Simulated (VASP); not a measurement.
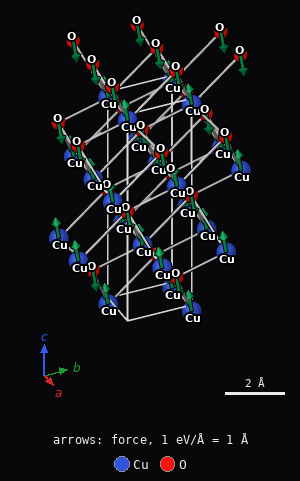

Starting geometry of solid CuO (set up in P1) with the computed forces as green arrows. The picture is a ball-and-stick view of the larger cell on standard axes (3 times the calculation's cell), seen slightly off an axis.

The run lets cell and atoms move.

Computed with VASP, Kohn-Sham DFT of a periodic cell, PBEsol, VASP PAW PBE potentials, recommended.

Input file:
```
SYSTEM = CuO
ALGO = Fast ; EDIFF = 1E-7
EDIFFG = -0.01 ; ENCUT = 600
GGA = PS ; IBRION = 2
ISIF = 3 ; ISMEAR = -1
LASPH = .TRUE. ; LCHARG = .FALSE.
LREAL = .FALSE. ; LWAVE = .FALSE.
NELM = 80 ; NSW = 40
PREC = Accurate ; PSTRESS = 300
SIGMA = 0.05
```

Run as
```bash
cat potpaw_PBE.64/Cu/POTCAR potpaw_PBE.64/O/POTCAR > POTCAR
mpirun -np 1 vasp_std > vasp.out
```

Question: What follows when this structure is relaxed?

Answer: It isn't relaxed: the largest force vector, on Cu atoms, is 0.86 eV/Å. The atoms end up moving mostly along the starting forces (cosine between the two patterns 0.99). The largest moves relative to the cell, 0.21 Å, are those of Cu and O atoms. Largest moves by element: O 0.21 Å, Cu 0.21 Å. The volume changes by −14.1 %, with a 2.993 → 2.845 Å (−5.0 %), b 2.993 → 2.846 Å (−4.9 %), c 7.332 → 6.968 Å (−5.0 %). Some distances before and after: Cu–O 2.409 → 2.012 Å, Cu–O 1.881 → 2.011 Å, Cu–O 1.911 → 2.012 Å. Among the angles between lasting bonds that change: O–Cu–O 159.5° → 180.0°, Cu–O–Cu 159.5° → 180.0°, O–Cu–O 160.4° → 180.0°. Within 0.06 Å the space group is R3m at the start and Fm-3m at the end; at a tighter tolerance it can be lower. The energy falls by 118 meV per atom in 22 geometry steps. With the target pressure of 30 GPa, the enthalpy E + pV changes by −369 meV per atom. Largest force component: 0.58 eV/Å at the start, 0.0031 eV/Å at the end. Pressure: 10.14 GPa at the start and 30.15 GPa at the end. The volume changes by over a tenth within one run on a fixed set of plane waves, so the end point should be relaxed again from the new cell.

Limits of the set-up: an element that often carries a moment was run without spin polarisation; without a dispersion correction the spacing of layers or molecules that only dispersion holds together is unreliable.

The PBEsol cell relaxation behind this (2 atoms in its input) took 17 min of wall time on one MPI rank of Intel Xeon 6975P-C (Granite Rapids). The host was shared with other jobs, which can slow a run.
